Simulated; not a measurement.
**Two runs on MoSe$_{2}$**

System: MoSe$_{2}$ (P6₃/mmc, 6 atoms in the cell).
Method of run A: DFT, r2SCAN, PAW with the program's default frozen-core files, scalar-relativistic; levels at fixed fractional wave vectors of a strained or displaced cell, no spin polarisation.

The structure derives from an entry of the Crystallography Open Database. Text and figures count atoms from 1; the logs count them from 0 in places.

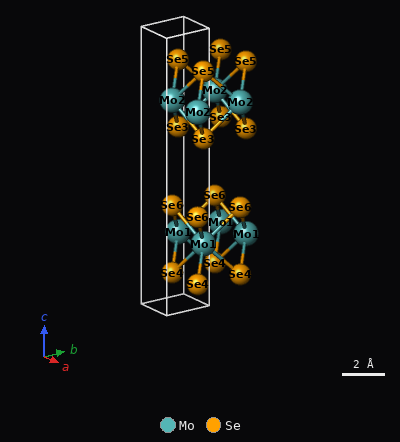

The input geometry (ball-and-stick view of the cell of the calculation, repeated 2 × 2 × 1, seen slightly off an axis; atoms are numbered from 1 in the order of the input).

### Input file, run A
```yaml
crystal:
  lattice:
    - [3.32067149861, 0.0, 0.0]
    - [-1.6603357493, 2.87578587542, 0.0]
    - [0.0, 0.0, 13.64447639823]
  atoms:
    - { symbol: Mo, position: [0.333333333333, 0.666666666667, 0.25] }
    - { symbol: Mo, position: [0.666666666667, 0.333333333333, 0.75] }
    - { symbol: Se, position: [0.333333333333, 0.666666666667, 0.628799957841] }
    - { symbol: Se, position: [0.666666666667, 0.333333333333, 0.128799957841] }
    - { symbol: Se, position: [0.333333333333, 0.666666666667, 0.871200042159] }
    - { symbol: Se, position: [0.666666666667, 0.333333333333, 0.371200042159] }
kpoints:
  mp_grid: { grid: [8, 8, 2] }
scf:
  occupations: { method: fixed }
  convergence: { dr2_threshold: 1.0e-10 }
hamiltonian:
  xc: r2scan
  pseudopotentials: { kind: paw }
output:
  forces: true
  stress: true
  eigenstates:
    kpoints:
      - [0.0, 0.0, 0.0]
      - [-0.363888082, 0.181944042, -1.0e-09]
      - [-0.18194404, -0.181944042, -1.0e-09]
      - [-0.18194404, 0.363888082, -1.0e-09]
      - [-0.666666667, 0.333333333, 0.0]
      - [0.0, 0.0, -0.5]
      - [-0.5, 0.0, 0.0]
      - [-0.5, 0.5, 0.0]
      - [0.0, -0.5, 0.0]
      - [-0.5, 0.0, -0.5]
      - [-0.5, 0.5, -0.5]
      - [0.0, -0.5, -0.5]
  eigenvalues: true
```

Launched with:
```bash
dft run input.yaml --threads 1 --pin off --max-ram 3072MiB --backend cpu --events-out ev --progress --plain --runs-dir out
```

Hardware: 1 thread of Arm Neoverse V2, 24 GiB of memory available, shared host.

### Output, shortened to warnings, some set-up lines, iterations and results (run A)
```
Basis set: ecut = 500 eV, 3277 PW (Γ), exchange–correlation on 100×100×400 points (64 copies of the dense FFT grid, shifted against one another)
Symmetry: 24 space group operations
k-points: 20 of 128
Initial density: superposition of atomic densities (neutral atoms: chi_scale 0, normalization atom), corrected by the library's trained network
[...]
SCF iter   1: F=—  HF=-31852.162464 eV  |F-HF|=—  |Δ(HF+E_count)|=         —  Δρ=1.20e-2  dr2=4.00e-1  dr2_τ=6.69e-2  ethr=1.77e-3  ⟨swp⟩=4.9  Hψ=3440  notcnv=0  defer=139
SCF iter   2: F=—  HF=-31852.195851 eV  |F-HF|=—  |Δ(HF+E_count)|=   3.34e-2  Δρ=5.47e-3  dr2=5.38e-2  dr2_τ=2.22e-2  ethr=4.34e-4  ⟨swp⟩=2.2  Hψ=1650  notcnv=0  defer=144
SCF iter   3: F=—  HF=-31852.194512 eV  |F-HF|=—  |Δ(HF+E_count)|=   1.34e-3  Δρ=2.87e-3  dr2=3.78e-3  dr2_τ=2.81e-4  ethr=5.85e-5  ⟨swp⟩=2.1  Hψ=1354  notcnv=0  defer=158
SCF iter   4: F=—  HF=-31852.199394 eV  |F-HF|=—  |Δ(HF+E_count)|=   4.88e-3  Δρ=3.06e-4  dr2=1.93e-4  dr2_τ=2.05e-5  ethr=4.11e-6  ⟨swp⟩=2.6  Hψ=1628  notcnv=0  defer=158
SCF iter   5: F=—  HF=-31852.199365 eV  |F-HF|=—  |Δ(HF+E_count)|=   2.84e-5  Δρ=7.36e-5  dr2=7.08e-6  dr2_τ=4.57e-7  ethr=2.10e-7  ⟨swp⟩=2.0  Hψ=1960  notcnv=0  defer=158
SCF iter   6: F=—  HF=-31852.199357 eV  |F-HF|=—  |Δ(HF+E_count)|=   7.76e-6  Δρ=3.40e-5  dr2=2.17e-6  dr2_τ=1.16e-7  ethr=7.70e-9  ⟨swp⟩=2.0  Hψ=1980  notcnv=0  defer=46
SCF iter   7: F=—  HF=-31852.199358 eV  |F-HF|=—  |Δ(HF+E_count)|=   1.02e-6  Δρ=7.80e-6  dr2=1.12e-7  dr2_τ=3.91e-9  ethr=2.36e-9  ⟨swp⟩=2.0  Hψ=1440  notcnv=0  defer=46
SCF iter   8: F=—  HF=-31852.199359 eV  |F-HF|=—  |Δ(HF+E_count)|=   8.48e-8  Δρ=1.65e-6  dr2=4.00e-9  dr2_τ=1.14e-10  ethr=1.22e-10  ⟨swp⟩=2.0  Hψ=1440  notcnv=0  defer=46
SCF iter   9: F=—  HF=-31852.199359 eV  |F-HF|=—  |Δ(HF+E_count)|=   4.41e-9  Δρ=3.58e-7  dr2=2.10e-10  dr2_τ=9.88e-12  ethr=4.34e-12  ⟨swp⟩=2.0  Hψ=1440  notcnv=0  defer=46
SCF iter  10: F=-31852.199359 eV  HF=-31852.199359 eV  |F-HF|=7.28e-12  |Δ(HF+E_count)|=  1.78e-10  Δρ=7.97e-8  dr2=1.12e-11  dr2_τ=4.13e-13  ethr=1.00e-12  ⟨swp⟩=11.8  …
SCF 1 converged in 10 iterations: F = -31852.199359 eV  dr2 = 1.12e-11
NSCF: frozen V_eff on 12 k-points
SCF converged after 10 iterations
Free energy (F): -31852.199359 eV
Harris-Foulkes:  -31852.199359 eV  (|F-HF|=7.28e-12)
Internal energy: -31852.199359 eV  (E = F + TS)
E sigma→0 (E₀):  -31852.199359 eV
Fermi energy:    10.912364 eV
--- Per-component energies (eV) ---
  E_band       = -1821.388823
  E_kinetic    = 1356.427277
  E_local      = -13044.617066  (includes V_loc(G=0)·N_el)
  E_nonlocal   = -2094.987816
  E_hartree    = 6153.155869
  E_xc         = -751.222853
  E_vxc        = -936.577654  (∫ρ·V_xc dr)
  E_paw        = -14135.083328  (= ΣΔE_a)
  E_vpaw       = 537.499335  (= ΣTr[D̂ρ^β])
  E_aug_tail   = -0.000822  (compensation charges beyond the density's cutoff)
  E_vtau       = 54.555953  (kinetic-family band-sum trace: ∫τ·v_τ [+ j·A + Jᵃ·Aᵃ] dr)
  E_ewald      = -9328.369130
  E_core_change = -7.501488  (= ΣΔE_core)
  E_smearing   = -0.000000  (= −TS)
  E_closure    = -0.000000  (closes the sum)
  Σ components = -31852.199359   (vs F -31852.199359, Δ=0.00e0)
--- Forces (eV/Å), atoms counted from 1 ---
  atom   1  Mo    -0.00000000     0.00000000     0.00000000
  atom   2  Mo     0.00000000     0.00000000     0.00000000
  atom   3  Se    -0.00000000    -0.00000000    -0.00062923
  atom   4  Se     0.00000000     0.00000000    -0.00062923
  atom   5  Se    -0.00000000    -0.00000000     0.00062923
  atom   6  Se     0.00000000     0.00000000     0.00062923
  max |Σ_I F_I| component: 2.11e-17 eV/Å
--- Stress (GPa, compression-positive) ---
       -0.017969      -0.000000       0.000000
       -0.000000      -0.017969       0.000000
        0.000000       0.000000       0.003171
  P = ⅓ Tr σ = -0.0109 GPa (-0.109 kbar)
```

The input of run B differs as follows (lines with − go, lines with + come):
```diff
-    - [3.32067149861, 0.0, 0.0]
-    - [-1.6603357493, 2.87578587542, 0.0]
-    - [0.0, 0.0, 13.64447639823]
+    - [3.25156865499, 0.0, 0.0]
+    - [-1.62578432749, 2.81594105737, 0.0]
+    - [0.0, 0.0, 12.38704673628]
-    - { symbol: Se, position: [0.333333333333, 0.666666666667, 0.628799957841] }
-    - { symbol: Se, position: [0.666666666667, 0.333333333333, 0.128799957841] }
-    - { symbol: Se, position: [0.333333333333, 0.666666666667, 0.871200042159] }
-    - { symbol: Se, position: [0.666666666667, 0.333333333333, 0.371200042159] }
+    - { symbol: Se, position: [0.333333333333, 0.666666666667, 0.616021811757] }
+    - { symbol: Se, position: [0.666666666667, 0.333333333333, 0.116021811757] }
+    - { symbol: Se, position: [0.333333333333, 0.666666666667, 0.883978188243] }
+    - { symbol: Se, position: [0.666666666667, 0.333333333333, 0.383978188243] }
```

Predict how the results change.

With the same functional and potentials, run B lies 45.8 meV per atom higher. The gap on the mesh goes from 1.27 to 0.82 eV. The pressure goes from −0.01 to 6.99 GPa. The volume per atom goes from 21.72 to 18.90 Å³. The number of SCF iterations is the same. The plane waves at Γ go from 3277 to 2871.

### Output, shortened to warnings, some set-up lines, iterations and results (run B)
```
Basis set: ecut = 500 eV, 2871 PW (Γ), exchange–correlation on 96×96×384 points (64 copies of the dense FFT grid, shifted against one another)
Symmetry: 24 space group operations
k-points: 20 of 128
Initial density: superposition of atomic densities (neutral atoms: chi_scale 0, normalization atom), corrected by the library's trained network
[...]
SCF iter   1: F=—  HF=-31851.885513 eV  |F-HF|=—  |Δ(HF+E_count)|=         —  Δρ=1.38e-2  dr2=4.82e-1  dr2_τ=6.88e-2  ethr=1.77e-3  ⟨swp⟩=4.8  Hψ=3440  notcnv=0  defer=132
SCF iter   2: F=—  HF=-31851.919280 eV  |F-HF|=—  |Δ(HF+E_count)|=   3.38e-2  Δρ=5.70e-3  dr2=4.31e-2  dr2_τ=2.33e-2  ethr=5.24e-4  ⟨swp⟩=2.6  Hψ=1711  notcnv=0  defer=143
SCF iter   3: F=—  HF=-31851.919950 eV  |F-HF|=—  |Δ(HF+E_count)|=   6.70e-4  Δρ=3.15e-3  dr2=4.63e-3  dr2_τ=2.86e-4  ethr=4.68e-5  ⟨swp⟩=2.1  Hψ=1394  notcnv=0  defer=158
SCF iter   4: F=—  HF=-31851.924948 eV  |F-HF|=—  |Δ(HF+E_count)|=   5.00e-3  Δρ=3.68e-4  dr2=2.48e-4  dr2_τ=2.05e-5  ethr=5.03e-6  ⟨swp⟩=2.9  Hψ=2018  notcnv=0  defer=158
SCF iter   5: F=—  HF=-31851.924727 eV  |F-HF|=—  |Δ(HF+E_count)|=   2.21e-4  Δρ=2.00e-4  dr2=5.02e-5  dr2_τ=2.70e-6  ethr=2.69e-7  ⟨swp⟩=2.0  Hψ=1960  notcnv=0  defer=154
SCF iter   6: F=—  HF=-31851.924722 eV  |F-HF|=—  |Δ(HF+E_count)|=   4.89e-6  Δρ=5.62e-5  dr2=5.41e-6  dr2_τ=3.95e-7  ethr=5.46e-8  ⟨swp⟩=2.0  Hψ=1960  notcnv=0  defer=40
SCF iter   7: F=—  HF=-31851.924715 eV  |F-HF|=—  |Δ(HF+E_count)|=   6.62e-6  Δρ=1.53e-5  dr2=4.19e-7  dr2_τ=7.02e-9  ethr=5.88e-9  ⟨swp⟩=2.0  Hψ=1470  notcnv=0  defer=40
SCF iter   8: F=—  HF=-31851.924715 eV  |F-HF|=—  |Δ(HF+E_count)|=   4.63e-8  Δρ=1.87e-6  dr2=3.96e-9  dr2_τ=9.95e-11  ethr=4.55e-10  ⟨swp⟩=2.0  Hψ=1962  notcnv=0  defer=40
SCF iter   9: F=—  HF=-31851.924715 eV  |F-HF|=—  |Δ(HF+E_count)|=   2.75e-9  Δρ=3.30e-7  dr2=1.34e-10  dr2_τ=5.83e-12  ethr=4.30e-12  ⟨swp⟩=2.0  Hψ=1947  notcnv=0  defer=40
SCF iter  10: F=-31851.924715 eV  HF=-31851.924715 eV  |F-HF|=1.46e-11  |Δ(HF+E_count)|=  6.91e-11  Δρ=6.26e-8  dr2=6.16e-12  dr2_τ=1.74e-13  ethr=1.00e-12  ⟨swp⟩=10.5  …
SCF 1 converged in 10 iterations: F = -31851.924715 eV  dr2 = 6.16e-12
NSCF: frozen V_eff on 12 k-points
SCF converged after 10 iterations
Free energy (F): -31851.924715 eV
Harris-Foulkes:  -31851.924715 eV  (|F-HF|=1.46e-11)
Internal energy: -31851.924715 eV  (E = F + TS)
E sigma→0 (E₀):  -31851.924715 eV
Fermi energy:    13.626887 eV
--- Per-component energies (eV) ---
  E_band       = -1603.518286
  E_kinetic    = 1364.447790
  E_local      = -11017.033171  (includes V_loc(G=0)·N_el)
  E_nonlocal   = -2095.007567
  E_hartree    = 5246.442738
  E_xc         = -754.793053
  E_vxc        = -941.450431  (∫ρ·V_xc dr)
  E_paw        = -14134.833902  (= ΣΔE_a)
  E_vpaw       = 538.158680  (= ΣTr[D̂ρ^β])
  E_aug_tail   = -0.000804  (compensation charges beyond the density's cutoff)
  E_vtau       = 54.481676  (kinetic-family band-sum trace: ∫τ·v_τ [+ j·A + Jᵃ·Aᵃ] dr)
  E_ewald      = -10453.645258
  E_core_change = -7.501488  (= ΣΔE_core)
  E_smearing   = -0.000000  (= −TS)
  E_closure    = 0.000000  (closes the sum)
  Σ components = -31851.924715   (vs F -31851.924715, Δ=0.00e0)
--- Forces (eV/Å), atoms counted from 1 ---
  atom   1  Mo     0.00000000    -0.00000000     0.00000000
  atom   2  Mo    -0.00000000     0.00000000    -0.00000000
  atom   3  Se    -0.00000000    -0.00000000    -0.00035488
  atom   4  Se    -0.00000000     0.00000000    -0.00035488
  atom   5  Se    -0.00000000    -0.00000000     0.00035488
  atom   6  Se     0.00000000     0.00000000     0.00035488
  max |Σ_I F_I| component: 5.42e-20 eV/Å
--- Stress (GPa, compression-positive) ---
        6.995617       0.000000       0.000000
        0.000000       6.995617      -0.000000
        0.000000      -0.000000       6.982417
  P = ⅓ Tr σ = 6.9912 GPa (69.912 kbar)
```

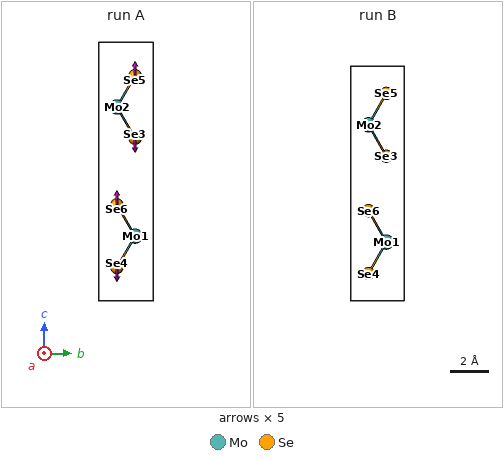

The two input geometries at one scale (ball-and-stick view of the cell of the calculation, along the a axis). The pink arrows on the first give the shifts of the atoms relative to the cell, with their mean removed, magnified 5 times. The largest moves relative to the cell, 0.16 Å, are those of Se3, Se4, Se5 and Se6. Mo stays in place. (The mean shift of all atoms is removed.) The volume changes by −13.0 %, with a = b 3.321 → 3.252 Å (−2.1 %), c 13.644 → 12.387 Å (−9.2 %). Among the contacts that change: Mo1–Se4 2.532 → 2.506 Å.

### The two runs side by side

| quantity | run A | run B |
| --- | --- | --- |
| outcome | converged | converged |
| free energy per atom (eV) | −5308.6999 | −5308.6541 |
| gap on the mesh (eV) | 1.27 | 0.82 |
| pressure (GPa) | −0.01 | 6.99 |
| volume per atom (Å³) | 21.72 | 18.90 |
| largest force (eV/Å) | 0.001 | 0.000 |
| SCF iterations | 10 | 10 |
| irreducible k-points | 20 | 20 |
| plane waves at Γ | 3277 | 2871 |
| wall time (shared host) | 25 s | 23 s |

For run B: The cell is under a pressure of 7.0 GPa at this level, so it is not at its equilibrium volume.
